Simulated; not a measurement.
Structure data:

```yaml
crystal:
  lattice:
    - [3.12726, 0.00000, 0.00000]
    - [-1.56363, 2.70829, 0.00000]
    - [0.00000, 0.00000, 5.39083]
  atoms:
    - { symbol: Hf, position: [0.66667, 0.33333, 0.75000] }
    - { symbol: Hf, position: [0.33333, 0.66667, 0.25000] }
    - { symbol: N, position: [0.00000, 0.00000, 0.00000] }
    - { symbol: N, position: [0.00000, 0.00000, 0.50000] }
```

> What crystal do these data define?

The formula is HfN. Space group P6_3/mmc (No. 194), lattice primitive hexagonal. Prototype: anti-NiAs type. Content of the cell: 2 Hf, 2 N (Z = 2). Within bonding distance, the neighbour counts come to Hf 12 and N 6. Some metal-metal contacts may not be counted.

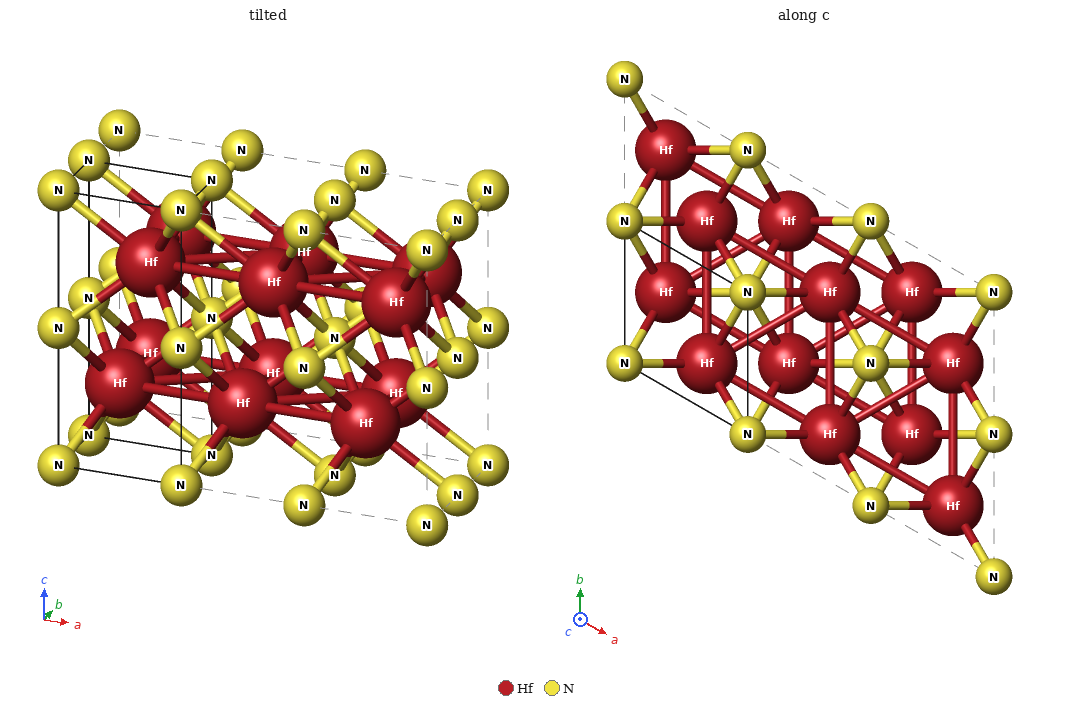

Ball-and-stick representation of a periodic structure, projected slightly off an axis and along the c axis. The structure is repeated 3×2×1 times; solid lines mark one conventional unit cell. Colours: hafnium red, nitrogen yellow.

The starting point was a structure listed in the Materials Project, with elements exchanged, so it need not be a known form of the compound. This is the structure after a relaxation with DFT PBEsol, scalar-relativistic, plane waves, PAW.

Timing: the PBEsol cell relaxation behind this (4 atoms in its input) took 72 s of wall time on one thread of Intel Xeon at 2.7 GHz, with a peak memory of 0.55 GiB. Command: `dft run input.yaml --threads 1 --pin off --max-ram 2560MiB --backend cpu --events-out ev --progress --plain --runs-dir out`. The host was shared, so the time is rough. The program was a development build.
